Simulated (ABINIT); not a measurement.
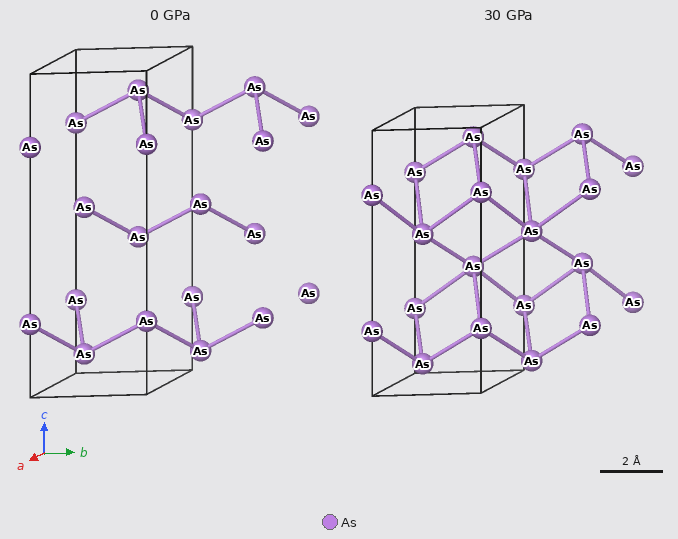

A crystal of As (set up in R-3m), relaxed (cell and atoms) at several target pressures. The picture shows the first and the last member. A ball-and-stick model of the conventional cell (3 times the calculation's cell), repeated 1 × 2 × 1 with one cell outlined, seen slightly off an axis. Lengths and directions refer to the drawn axes.

Computed with ABINIT 10.8.3: PBE, JTH PAW PBE v2.0. Settings: plane-wave cutoff 408.2 eV; k-point mesh 9 × 9 × 9; occupations fermi-dirac; smearing width 0.05 eV; no spin polarisation.

```tsv
pressure (GPa)	volume (Å³/atom)	a (Å)	c (Å)
0	22.615	3.810	10.795
5	20.391	3.769	9.944
10	?	?	?
20	17.461	3.642	9.122
30	16.265	3.566	8.860
```

Q: One row is withheld. What does the calculation give there?

A: Murnaghan's form V = V₀(1 + B′P/B₀)^(−1/B′), with V₀ = 22.615 Å³ from the row at zero pressure, fits the other rows with B₀ = 38.1 GPa and B′ = 4.77 (largest miss 0.074 Å³). At 10 GPa it gives 22.615 × (1 + 4.77 × 10/38.1)^(−1/4.77) = 19.076 Å³ per atom. The calculation gives 19.105 Å³/atom (a = 3.718 Å, c = 9.575 Å). The estimate is 0.029 Å³/atom too low. From the first member to the last: As–As 3.187 → 2.600 Å, As–As 2.551 → 2.471 Å. New near contacts form, among them: As–As (3.19 → 2.60 Å).

The whole series:

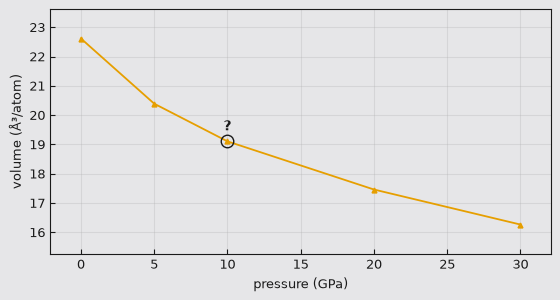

Whether another phase lies lower wasn't checked.

Run times: 5 timed runs behind this (PBE cell relaxation; inputs of 2 atoms) took 6.1 to 8 min of wall time each (median 6.6 min), on one thread of Intel Xeon 6975P-C (Granite Rapids). Launch command: `abinit run.abi > log 2>&1`. The hosts were shared with other jobs.
